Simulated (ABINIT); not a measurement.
Run report: GaP, band-structure run (part 3 of 3)

GaP (R-3m, 4 atoms in the cell); Kohn-Sham DFT of a periodic cell, r2SCAN, JTH PAW PBE v2.0, no spin polarisation (ABINIT 10.8.3); cutoff 653.07 eV, 7×7×7 k-mesh, fermi-dirac of 0.05 eV. The structure derives from a Materials Project entry.

Geometry of the input (Å; fractional positions):
```
1.9430  1.1218  6.4308
-1.9430  1.1218  6.4308
0.0000  -2.2436  6.4308
Ga 0.5646  0.5646  0.5646
Ga 0.4354  0.4354  0.4354
P  0.9426  0.9426  0.9426
P  0.0574  0.0574  0.0574
```

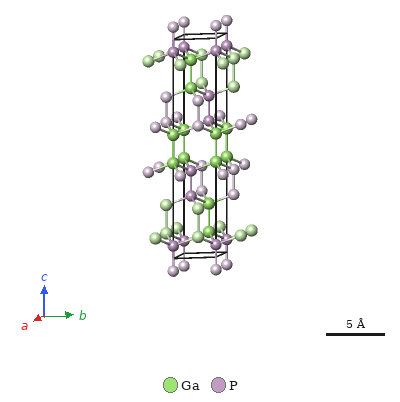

The structure (ball-and-stick view of the cell 3 times as large as that of the calculation, set on its symmetry axes, seen slightly off an axis; neighbours outside the cell are drawn fainter). An atom can appear more than once, as a periodic image.

What the program printed, continued
```
 -3.7736E-01 -3.7608E-01 -3.7380E-01 -3.7204E-01 -3.7064E-01 -3.6989E-01
 -3.6844E-01 -3.6574E-01 -3.6519E-01 -3.6180E-01 -2.6983E-01 -1.6499E-01
 -9.3632E-02 -2.9493E-02  1.0318E-02  6.1786E-02  7.0567E-02  1.1275E-01
  2.6855E-01  3.0536E-01  3.3176E-01  3.5575E-01  3.9848E-01  3.9851E-01
  4.6569E-01  4.6728E-01  5.2270E-01  5.7534E-01
 Non-SCF case, kpt   17 (  0.50000  0.07011 -0.07011), residuals and eigenvalues=
  3.89E-12  6.26E-12  4.71E-12  4.96E-12  7.99E-12  8.42E-12  4.30E-12  7.63E-12
  3.42E-12  3.84E-12  6.36E-12  9.65E-12  4.95E-12  5.86E-12  3.34E-12  5.31E-12
  4.01E-12  3.95E-12  6.31E-12  3.45E-12  4.76E-12  7.09E-12  5.40E-12  1.93E-12
  9.43E-12  1.91E-11  1.51E-10  9.77E-07
 -3.7732E-01 -3.7598E-01 -3.7388E-01 -3.7200E-01 -3.7084E-01 -3.6973E-01
 -3.6853E-01 -3.6570E-01 -3.6527E-01 -3.6178E-01 -2.6846E-01 -1.6223E-01
 -9.3475E-02 -3.0726E-02  1.0660E-02  5.4071E-02  5.9983E-02  1.1417E-01
  2.8624E-01  3.0941E-01  3.4629E-01  3.5295E-01  3.8444E-01  3.8913E-01
  4.7449E-01  4.8432E-01  5.0525E-01  5.5393E-01
 Non-SCF case, kpt   18 (  0.50000  0.09348 -0.09348), residuals and eigenvalues=
  9.26E-12  6.94E-12  5.82E-12  4.99E-12  6.74E-12  5.10E-12  9.56E-12  4.46E-12
  5.92E-12  9.00E-12  7.76E-12  3.88E-12  5.33E-12  2.17E-12  7.09E-12  4.68E-12
  6.47E-12  2.67E-12  8.88E-12  4.46E-12  3.71E-12  4.92E-12  6.68E-12  2.16E-12
  1.19E-11  6.62E-10  1.21E-10  2.36E-06
 -3.7728E-01 -3.7587E-01 -3.7399E-01 -3.7193E-01 -3.7105E-01 -3.6955E-01
 -3.6865E-01 -3.6563E-01 -3.6536E-01 -3.6176E-01 -2.6678E-01 -1.5868E-01
 -9.3560E-02 -3.3670E-02  1.1509E-02  4.7863E-02  4.8267E-02  1.1735E-01
  3.0090E-01  3.0424E-01  3.5365E-01  3.7049E-01  3.7553E-01  3.8560E-01
  4.7072E-01  4.9829E-01  5.0020E-01  5.3249E-01
 Non-SCF case, kpt   19 (  0.50000  0.11685 -0.11685), residuals and eigenvalues=
  4.10E-12  6.17E-12  4.38E-12  4.31E-12  4.29E-12  7.03E-12  5.90E-12  8.55E-12
  6.37E-12  3.81E-12  3.57E-12  9.67E-12  7.75E-12  5.12E-12  5.50E-12  5.79E-12
  3.67E-12  4.30E-12  6.97E-12  2.63E-12  4.50E-12  8.24E-12  6.49E-12  5.49E-12
  9.93E-12  4.40E-09  2.30E-07  1.38E-06
 -3.7722E-01 -3.7575E-01 -3.7412E-01 -3.7184E-01 -3.7126E-01 -3.6938E-01
 -3.6877E-01 -3.6556E-01 -3.6547E-01 -3.6174E-01 -2.6504E-01 -1.5485E-01
 -9.3969E-02 -3.8714E-02  1.3434E-02  3.7679E-02  4.4478E-02  1.2187E-01
  2.9352E-01  3.0283E-01  3.6700E-01  3.7112E-01  3.8673E-01  3.9832E-01
  4.5845E-01  4.9988E-01  5.0857E-01  5.1819E-01
 Non-SCF case, kpt   20 (  0.50000  0.14021 -0.14021), residuals and eigenvalues=
  4.51E-12  7.60E-12  6.40E-12  8.38E-12  9.12E-12  4.02E-12  9.12E-12  4.06E-12
  4.60E-12  5.98E-12  5.54E-12  5.30E-12  8.84E-12  4.97E-12  6.01E-12  4.19E-12
  6.68E-12  3.45E-12  5.91E-12  8.05E-12  4.40E-12  9.32E-12  7.16E-12  8.89E-12
  3.59E-11  1.07E-08  2.61E-07  3.98E-05
 -3.7717E-01 -3.7567E-01 -3.7424E-01 -3.7173E-01 -3.7145E-01 -3.6922E-01
 -3.6891E-01 -3.6558E-01 -3.6548E-01 -3.6172E-01 -2.6355E-01 -1.5164E-01
 -9.4322E-02 -4.5165E-02  1.6707E-02  2.9826E-02  4.3924E-02  1.2724E-01
  2.8021E-01  2.9590E-01  3.7137E-01  3.8213E-01  3.9711E-01  4.1451E-01
  4.5882E-01  4.9215E-01  4.9985E-01  5.2428E-01
 Non-SCF case, kpt   21 (  0.50000  0.16358 -0.16358), residuals and eigenvalues=
  7.20E-12  6.59E-12  8.16E-12  5.08E-12  4.21E-12  6.85E-12  3.12E-12  7.27E-12
  4.71E-12  3.45E-12  5.19E-12  9.66E-12  3.78E-12  5.69E-12  5.82E-12  6.76E-12
  4.89E-12  4.86E-12  4.29E-12  5.85E-12  6.70E-12  6.93E-12  6.73E-12  1.98E-12
  6.87E-11  1.13E-09  1.04E-08  2.11E-06
 -3.7710E-01 -3.7563E-01 -3.7433E-01 -3.7161E-01 -3.7160E-01 -3.6908E-01
 -3.6904E-01 -3.6570E-01 -3.6540E-01 -3.6171E-01 -2.6267E-01 -1.5052E-01
 -9.3406E-02 -5.1591E-02  2.0915E-02  2.5574E-02  4.5815E-02  1.3285E-01
  2.6676E-01  2.8734E-01  3.7386E-01  3.8630E-01  4.0801E-01  4.1647E-01
  4.7929E-01  4.8288E-01  4.9727E-01  5.1595E-01
 Non-SCF case, kpt   22 (  0.50000  0.18695 -0.18695), residuals and eigenvalues=
  3.92E-12  7.48E-12  5.52E-12  9.15E-12  6.82E-12  9.81E-12  4.80E-12  6.36E-12
  7.87E-12  5.98E-12  7.67E-12  6.82E-12  8.91E-12  8.12E-12  5.57E-12  6.17E-12
  3.78E-12  2.60E-12  4.05E-12  3.84E-12  4.63E-12  1.70E-12  8.61E-12  6.75E-12
  3.39E-10  2.67E-09  4.09E-07  3.53E-07
 -3.7701E-01 -3.7566E-01 -3.7436E-01 -3.7174E-01 -3.7147E-01 -3.6916E-01
 -3.6897E-01 -3.6582E-01 -3.6533E-01 -3.6172E-01 -2.6277E-01 -1.5295E-01
 -8.9588E-02 -5.6603E-02  2.5047E-02  2.5139E-02  5.0078E-02  1.3788E-01
  2.5509E-01  2.7995E-01  3.7631E-01  3.8731E-01  3.9702E-01  4.2309E-01
  4.7434E-01  4.8297E-01  5.1849E-01  5.2232E-01

Result for kinetic energy density :

--------------------------------------------------------------------------------
 Total kinetic energy density [Ha/Bohr^3]
)     Maximum=    3.2312E-01  at reduced coord.    0.3625    0.5125    0.4000
)     Minimum=    1.2019E-03  at reduced coord.    0.1875    0.1875    0.1875
   Integrated=    1.4765E+01
--------------------------------------------------------------------------------

--- !ResultsGS
iteration_state: {dtset: 2, }
comment   : Summary of ground state results
lattice_vectors:
- [  3.6717665,   2.1198954,  12.1524699, ]
- [ -3.6717665,   2.1198954,  12.1524699, ]
- [  0.0000000,  -4.2397908,  12.1524699, ]
lattice_lengths: [  12.87083,   12.87083,   12.87083, ]
lattice_angles: [ 33.151,  33.151,  33.151, ] # degrees, (23, 13, 12)
lattice_volume:   5.6755153E+02
convergence: {deltae:  0.000E+00, res2:  0.000E+00, residm:  9.901E-12, diffor:  0.000E+00, }
etotal    :  -1.53602605E+02
entropy   :   0.00000000E+00
fermie    :   2.01552429E-01
cartesian_stress_tensor: null
pressure_GPa: null
xred      :
- [  5.6463E-01,   5.6463E-01,   5.6463E-01, Ga]
- [  4.3537E-01,   4.3537E-01,   4.3537E-01, Ga]
- [  9.4261E-01,   9.4261E-01,   9.4261E-01,  P]
- [  5.7389E-02,   5.7389E-02,   5.7389E-02,  P]
cartesian_forces: null
force_length_stats: {min: null, max: null, mean: null, }
...

 Integrated electronic density in atomic spheres:
 ------------------------------------------------
 Atom  Sphere_radius  Integrated_density
    1        2.10359         11.06263251
    2        2.10359         11.06263251
    3        1.60765          1.55420893
    4        1.60765          1.55420893

================================================================================

 ----iterations are completed or convergence reached----

 Mean square residual over all n,k,spin=   57.682E-13; max=  99.013E-13
 reduced coordinates (array xred) for    4 atoms
       0.564627999968      0.564627999968      0.564628000120
       0.435371999967      0.435371999967      0.435372000119
       0.942610999986      0.942610999986      0.942611000138
       0.057388999950      0.057388999950      0.057389000101

 cartesian coordinates (angstrom) at end:
    1      0.00000000000000     0.00000000004402    10.89304633590000
    2      0.00000000000000    -0.00000000004402     8.39938396500000
    3     -0.00000000000000     0.00000000030146    18.18525701840000
    4     -0.00000000000000    -0.00000000030146     1.10717328250000
 length scales= 12.870833293441 12.870833293441 12.870833293441 bohr
              =  6.810951659600  6.810951659600  6.810951659600 angstroms
 Eigenvalues (   eV  ) for nkpt=  22  k points:
 kpt#   1, nband= 28, wtk=  1.00000, kpt=  0.0000  0.0000  0.0000 (reduced coord)
 -10.26472  -10.13470  -10.13470  -10.11843  -10.11843  -10.05606  -10.05606   -9.92976
  -9.92976   -9.92631   -8.81122   -5.95157   -2.50603    3.00504    3.00504    4.65767
   4.89497    4.89497    6.39006    6.85547    7.94265    8.84299    8.84299    9.63788
   9.63788   13.60472   13.89935   14.28665
 kpt#   2, nband= 28, wtk=  1.00000, kpt=  0.0385  0.0000  0.0000 (reduced coord)
 -10.26442  -10.13709  -10.13446  -10.11955  -10.11773  -10.05632  -10.05569   -9.93226
  -9.92984   -9.92274   -8.79502   -5.93724   -2.49532    2.88448    2.98417    4.62912
   4.70333    4.85179    6.50719    6.96661    8.01249    8.82580    8.90153    9.61170
   9.69226   13.69568   13.98628   14.22527
 kpt#   3, nband= 28, wtk=  1.00000, kpt=  0.0769  0.0000  0.0000 (reduced coord)
 -10.26360  -10.14393  -10.13375  -10.12280  -10.11575  -10.05715  -10.05463   -9.93525
  -9.93009   -9.91670   -8.74701   -5.89446   -2.46412    2.57046    2.92415    4.24554
   4.54764    4.73131    6.80533    7.18177    8.14643    8.85638    9.06676    9.55732
   9.85164   13.84698   13.97086   14.20362
 kpt#   4, nband= 28, wtk=  1.00000, kpt=  0.1154  0.0000  0.0000 (reduced coord)
 -10.26238  -10.15429  -10.13270  -10.12775  -10.11259  -10.05849  -10.05285   -9.93788
  -9.93049   -9.90934   -8.66892   -5.82380   -2.41535    2.15055    2.83202    3.67837
   4.41291    4.55510    7.16185    7.39862    8.13545    9.12120    9.31314    9.53897
  10.10643   13.47799   14.19704   14.41084
 kpt#   5, nband= 28, wtk=  1.00000, kpt=  0.1538  0.0000  0.0000 (reduced coord)
 -10.26096  -10.16696  -10.13383  -10.13140  -10.10843  -10.06032  -10.05037   -9.94028
  -9.93102   -9.90098   -8.56334   -5.72638   -2.35449    1.69281    2.71735    3.07353
   4.23122    4.34711    7.42330    7.63717    8.00437    9.54235    9.61029    9.64561
  10.44188   13.10070   14.15080   14.38849
 kpt#   6, nband= 28, wtk=  1.00000, kpt=  0.1923  0.0000  0.0000 (reduced coord)
 -10.25958  -10.18065  -10.14042  -10.13002  -10.10351  -10.06254  -10.04729   -9.94256
  -9.93165   -9.89202   -8.43364   -5.60405   -2.29049    1.24290    2.46387    2.59023
   4.00879    4.12741    7.52755    7.77476    7.97277    9.92459    9.92932    9.96081
  10.83840   12.79488   14.09649   14.13892
 kpt#   7, nband= 28, wtk=  1.00000, kpt=  0.2308  0.0000  0.0000 (reduced coord)
 -10.25859  -10.19418  -10.14700  -10.12868  -10.09812  -10.06504  -10.04369   -9.94473
  -9.93235   -9.88294   -8.28400   -5.45970   -2.23685    0.83605    1.86728    2.45993
   3.75357    3.91097    7.45258    7.79139    8.12808   10.19822   10.24535   10.41856
  11.26903   12.59805   13.77703   14.05966
 kpt#   8, nband= 28, wtk=  1.00000, kpt=  0.2692  0.0000  0.0000 (reduced coord)
 -10.25831  -10.20656  -10.15311  -10.12748  -10.09256  -10.06766  -10.03977   -9.94678
  -9.93307   -9.87416   -8.11975   -5.29788   -2.21138    0.50434    1.29626    2.33424
   3.47519    3.70842    7.30359    7.82060    8.29807   10.25172   10.53943   11.00632
  11.68994   12.46377   13.42943   14.01651
 kpt#   9, nband= 28, wtk=  1.00000, kpt=  0.3077  0.0000  0.0000 (reduced coord)
 -10.25908  -10.21699  -10.15841  -10.12648  -10.08719  -10.07024  -10.03577   -9.94867
  -9.93378   -9.86609   -7.94786   -5.12543   -2.23080    0.27469    0.76233    2.21935
   3.18496    3.52729    7.15898    7.84321    8.46471   10.16620   10.80050   11.57696
  12.02783   12.37665   13.10959   14.09719
 kpt#  10, nband= 28, wtk=  1.00000, kpt=  0.3462  0.0000  0.0000 (reduced coord)
 -10.26101  -10.22493  -10.16269  -10.12569  -10.08227  -10.07262  -10.03193   -9.95034
  -9.93442   -9.85905   -7.77749   -4.95253   -2.29799    0.15062    0.28529    2.11998
   2.89629    3.37301    7.03594    7.86491    8.61530   10.03386   11.02606   11.76702
  12.20429   12.63338   12.85605   14.37386
 kpt#  11, nband= 28, wtk=  1.00000, kpt=  0.3846  0.0000  0.0000 (reduced coord)
 -10.26377  -10.23035  -10.16589  -10.12510  -10.07812  -10.07466  -10.02859   -9.95171
  -9.93497   -9.85331   -7.62054   -4.79323   -2.39255   -0.15611    0.15315    2.03959
   2.62584    3.24944    6.93917    7.88706    8.73822    9.91049   11.21940   11.66828
  12.22040   12.46453   13.38766   14.85145
 kpt#  12, nband= 28, wtk=  1.00000, kpt=  0.4231  0.0000  0.0000 (reduced coord)
 -10.26660  -10.23370  -10.16807  -10.12471  -10.07622  -10.07498  -10.02599   -9.95275
  -9.93541   -9.84908   -7.49145   -4.66437   -2.48078   -0.49066    0.19430    1.98060
   2.39587    3.15932    6.87002    7.90622    8.82812    9.81593   11.38391   11.58985
  12.14705   12.19727   14.08606   15.45130
 kpt#  13, nband= 28, wtk=  1.00000, kpt=  0.4615  0.0000  0.0000 (reduced coord)
 -10.26864  -10.23548  -10.16930  -10.12448  -10.07721  -10.07302  -10.02433   -9.95338
  -9.93568   -9.84648   -7.40555   -4.58130   -2.53725   -0.71309    0.24988    1.94461
   2.23594    3.10454    6.82869    7.91867    8.88424    9.75449   11.51304   11.58728
  11.97690   12.05232   14.70015   16.07529
 kpt#  14, nband= 28, wtk=  1.00000, kpt=  0.5000  0.0000  0.0000 (reduced coord)
 -10.26938  -10.23605  -10.16970  -10.12441  -10.07755  -10.07237  -10.02376   -9.95359
  -9.93577   -9.84561   -7.37528   -4.55284   -2.55553   -0.79188    0.27477    1.93252
   2.17763    3.08616    6.81493    7.92286    8.90388    9.73234   11.56961   11.61657
  11.87192   12.00424   14.98654   16.39477
 kpt#  15, nband= 28, wtk=  1.00000, kpt=  0.5000  0.0234 -0.0234 (reduced coord)
 -10.26914  -10.23543  -10.17016  -10.12424  -10.08055  -10.06961  -10.02430   -9.95330
  -9.93618   -9.84549   -7.36686   -4.53680   -2.55324   -0.79319    0.27629    1.86084
   2.11286    3.07389    6.94789    8.04386    8.92104    9.72178   11.22886   11.28919
  12.23736   12.30410   14.72426   16.16796
 kpt#  16, nband= 28, wtk=  1.00000, kpt=  0.5000  0.0467 -0.0467 (reduced coord)
 -10.26847  -10.23363  -10.17155  -10.12370  -10.08556  -10.06531  -10.02588   -9.95243
  -9.93741   -9.84516   -7.34254   -4.48962   -2.54786   -0.80254    0.28077    1.68127
   1.92023    3.06809    7.30774    8.30937    9.02769    9.68043   10.84308   10.84406
  12.67195   12.71526   14.22341   15.65578
 kpt#  17, nband= 28, wtk=  1.00000, kpt=  0.5000  0.0701 -0.0701 (reduced coord)
 -10.26746  -10.23096  -10.17386  -10.12262  -10.09114  -10.06075  -10.02833   -9.95108
  -9.93937   -9.84466   -7.30513   -4.41445   -2.54359   -0.83610    0.29007    1.47135
   1.63223    3.10672    7.78910    8.41940    9.42299    9.60422   10.46122   10.58887
  12.91161   13.17895   13.74853   15.07328
 kpt#  18, nband= 28, wtk=  1.00000, kpt=  0.5000  0.0935 -0.0935 (reduced coord)
 -10.26621  -10.22784  -10.17692  -10.12085  -10.09690  -10.05608  -10.03139   -9.94936
  -9.94191   -9.84402   -7.25937   -4.31802   -2.54589   -0.91621    0.31319    1.30242
   1.31342    3.19320    8.18778    8.27889    9.62324   10.08156   10.21869   10.49279
  12.80908   13.55907   13.61121   14.48966
 kpt#  19, nband= 28, wtk=  1.00000, kpt=  0.5000  0.1168 -0.1168 (reduced coord)
 -10.26480  -10.22481  -10.18039  -10.11836  -10.10251  -10.05142  -10.03483   -9.94739
  -9.94486   -9.84337   -7.21197   -4.21361   -2.55703   -1.05346    0.36557    1.02529
   1.21030    3.31630    7.98717    8.24055    9.98654   10.09859   10.52351   10.83874
  12.47500   13.60244   13.83886   14.10064
 kpt#  20, nband= 28, wtk=  1.00000, kpt=  0.5000  0.1402 -0.1402 (reduced coord)
 -10.26322  -10.22250  -10.18369  -10.11528  -10.10763  -10.04703  -10.03842   -9.94807
  -9.94529   -9.84282   -7.17151   -4.12622   -2.56664   -1.22901    0.45462    0.81161
   1.19523    3.46245    7.62483    8.05197   10.10541   10.39824   10.80595   11.27949
  12.48504   13.39200   13.60170   14.26636
 kpt#  21, nband= 28, wtk=  1.00000, kpt=  0.5000  0.1636 -0.1636 (reduced coord)
 -10.26134  -10.22151  -10.18607  -10.11197  -10.11183  -10.04317  -10.04199   -9.95132
  -9.94315   -9.84258   -7.14775   -4.09584   -2.54171   -1.40388    0.56913    0.69590
   1.24669    3.61517    7.25885    7.81879   10.17331   10.51184   11.10258   11.33276
  13.04208   13.13978   13.53137   14.03968
 kpt#  22, nband= 28, wtk=  1.00000, kpt=  0.5000  0.1870 -0.1870 (reduced coord)
 -10.25892  -10.22222  -10.18688  -10.11543  -10.10831  -10.04543  -10.04005   -9.95439
  -9.94103   -9.84288   -7.15039   -4.16196   -2.43781   -1.54024    0.68156    0.68406
   1.36269    3.75196    6.94146    7.61790   10.24001   10.53933   10.80352   11.51274
  12.90755   13.14236   14.10875   14.21298

== END DATASET(S) ==============================================================
================================================================================

 -outvars: echo values of variables after computation  --------
            acell      1.2870833293E+01  1.2870833293E+01  1.2870833293E+01 Bohr
           etotal1    -1.5360260495E+02
            fcart1    -3.3840644782E-19 -5.8886076166E-19 -1.3274752778E-03
                       1.2156601333E-19  4.5247640079E-19  1.3274752778E-03
                       9.4656643023E-20  1.1346954862E-19 -1.2519752042E-03
                       1.2218379147E-19  2.2914812254E-20  1.2519752042E-03
            rprim      2.8527807460E-01  1.6470537320E-01  9.4418671890E-01
                      -2.8527807460E-01  1.6470537320E-01  9.4418671890E-01
                       0.0000000000E+00 -3.2941074630E-01  9.4418671890E-01
           strten1     8.8021606512E-05  8.8021606349E-05  7.9875205896E-05
                      -1.9298645317E-13  0.0000000000E+00  0.0000000000E+00
           xangst      2.0106553937E-17  4.4017682166E-11  1.0893046336E+01
                       4.8296223111E-17 -4.4017598174E-11  8.3993839650E+00
                      -7.2750704798E-16  3.0146020069E-10  1.8185257018E+01
                      -3.6971909737E-18 -3.0146015312E-10  1.1071732825E+00
             xred      5.6462799997E-01  5.6462799997E-01  5.6462800012E-01
                       4.3537199997E-01  4.3537199997E-01  4.3537200012E-01
                       9.4261099999E-01  9.4261099999E-01  9.4261100014E-01
                       5.7388999950E-02  5.7388999950E-02  5.7389000101E-02
 Calculation completed.
```

Results in brief

| quantity | value |
| --- | --- |
| outcome | converged |
| space group (tolerance 0.01 Å) | R-3m (166) |
| electrons treated | 36 |
| free energy | −4179.7398 eV |
| Fermi energy | 5.485 eV |
| gap on the k-point mesh | 1.21 eV |
| gap on the band path | 1.50 eV |
| pressure | −2.51 GPa |
| largest force (length of the vector) | 0.068 eV/Å |

Hardware: one thread of Arm Neoverse V1. The host was shared with other jobs.
